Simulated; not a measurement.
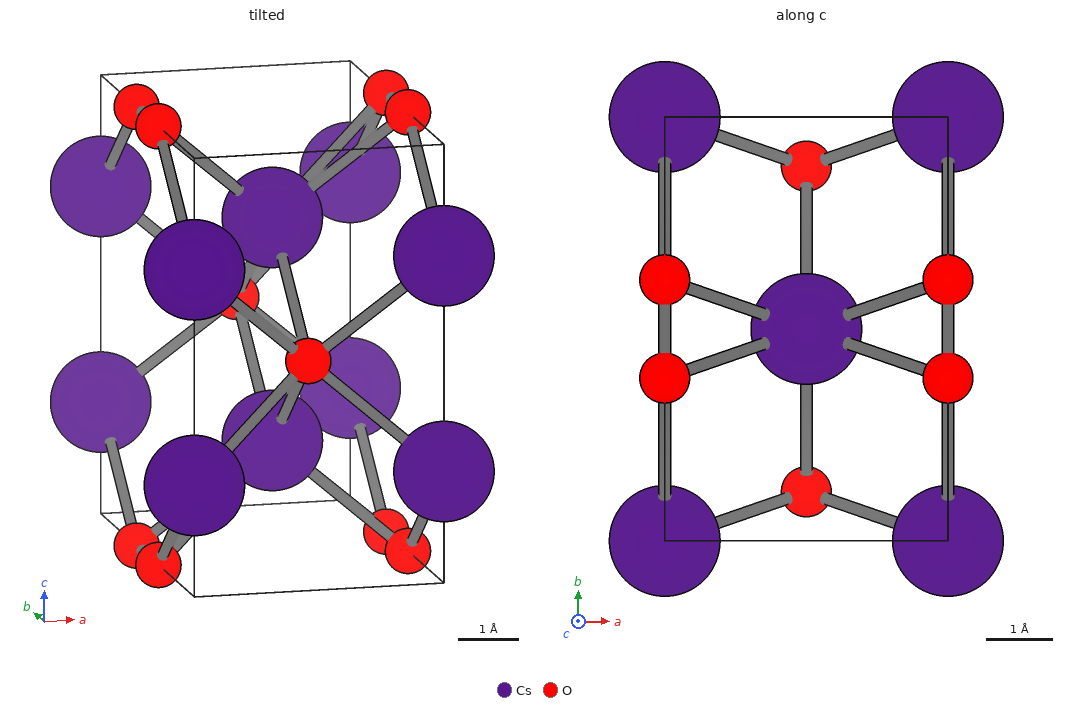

The crystal in a ball-and-stick representation, seen slightly off an axis and along the c axis. Thin lines show the conventional unit cell, with boundary atoms drawn in all their periodic places. Cell: a = 4.32 Å, b = 6.46 Å, c = 7.55 Å, α = 90.00°, β = 90.00°, γ = 90.00°.

Provenance: a structure as deposited in the Crystallography Open Database. Earlier steps of the study may have refined or changed the cell and positions. It was the input of a calculation with the program.

Question: What can be read from this drawing?

Answer: The compound is CsO. It is body-centred orthorhombic, space group Immm (No. 71). Atoms per cell: 8 (4 Cs, 4 O). Taking every contact within bonding distance, one finds Cs 6 and O 7.

The numbers come from DFT r2SCAN, scalar-relativistic, plane waves, PAW, using 500 eV cutoff, k-points about 0.22 Å⁻¹ apart, Gaussian smearing of 0.02 eV, no spin polarisation.

Question: Metal or not?

Answer: A semiconductor at this level, with a gap of 2.14 eV, indirect.

Question: What net charge does each kind of atom have (Bader)?

Answer: Cs +0.81 e; O -0.81 e.

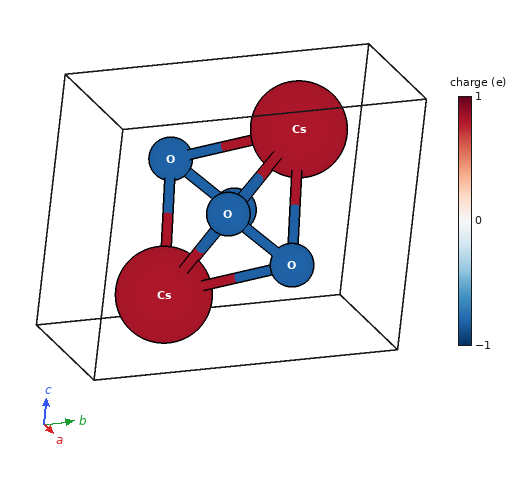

The atoms coloured by those charges. The run's cell of 4 atoms is drawn in a reduced setting, so axes and origin can differ from the first picture.

Question: Can this geometry be taken as optimised?

Answer: Yes. All forces vanish to within 0.01 eV/Å. The pressure is 0.0 GPa, close to zero.

Run time: a run of the r2SCAN single point behind this (4 atoms in its input) needed 1.7 min on one thread of Arm Neoverse V2. Command: `dft run input.yaml --threads 1 --pin off --max-ram 2560MiB --backend cpu --events-out ev --progress --plain --runs-dir out`. The host was shared, and the program was a development build.
